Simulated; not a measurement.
# SiO$_{2}$: what the fields show

```xyz
12
Lattice="5.0355 0.0000 0.0000 -2.5178 4.3609 0.0000 0.0000 0.0000 8.5652" Properties=species:S:1:pos:R:3 pbc="T T T"
Si    2.5178    1.4536    8.0260
Si    2.5178    1.4536    4.8219
Si    0.0000    2.9073    0.5393
Si    0.0000    2.9073    3.7434
O    -1.0403    1.8018    0.0000
O     1.0403    1.8018    4.2826
O     2.9550    0.0000    4.2826
O     1.4775    2.5591    0.0000
O    -1.4775    2.5591    4.2826
O     2.5178    1.4536    6.4239
O     0.0000    2.9073    2.1413
O     2.0806    0.0000    0.0000
```

Space group P6₃22; a cell that goes back to a database of computed crystals (as listed there, or changed since), not necessarily the ambient phase; started from the database structure prototype, which need not be the ambient phase; computed pressure about −4 GPa in this cell.

Level of theory: DFT, dielectric-dependent PBE0 (fraction 1/eps_inf of PBE), plane waves, PAW.

In a PAW calculation such maps are meaningful between the atoms, not at the nuclei.

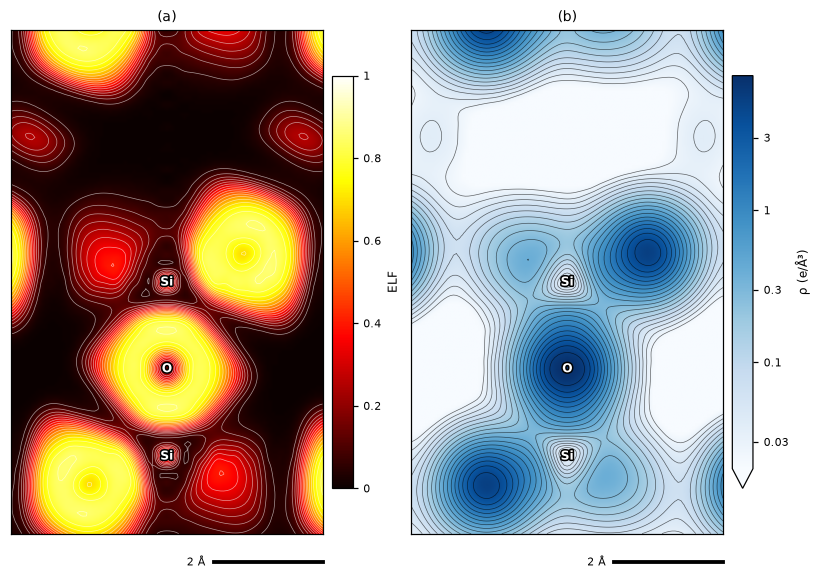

Figure 1. (a) ELF; (b) valence electron density on the (100) plane of the conventional cell.

Interpret the plot.

Answer. Atoms in the plane: Si and O. Atoms just off the plane (O, 0.3 Å away) can leave unmarked features too. Si–O (1.60 Å): ρ at the midpoint is about 1.3 e/Å³; the ELF peaks at about 0.85 between the atoms, as expected for a shared but strongly polarised pair. The density dies away to nearly zero in the voids. The ELF also peaks beside O, away from the bonds: lone-pair regions.

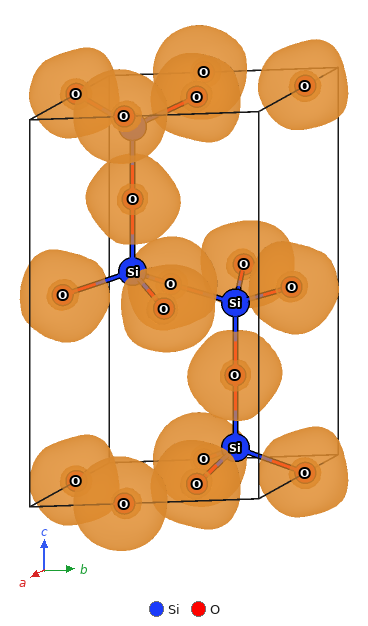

Figure 2. Isosurface of the ELF at 0.65 (orange), seen slightly off an axis. Only the valence region is drawn (cores and ρ < 0.01 e/Å³ removed). Sticks mark near contacts.

What do the ELF domains correspond to?

Answer. At this value the surface marks out eight regions on O in which the atom's valence shell and bonds are merged, counted in one cell of 12 atoms. Any copies at cell faces, edges or corners count once.

Does the calculation give a band gap?

Answer. It is gapped, with a Kohn–Sham gap of 10.3 eV at the computed k-points (the band edges may lie off the mesh, which would make the gap smaller).

The run behind this (12 atoms in its input) needed 1.7 min of wall time on 8 threads (processor not recorded). Command: `dft run input.yaml --threads 8 --pin off --max-ram 20275MiB --backend cpu --events-out ev --progress --plain --runs-dir out`. The program was a development build.
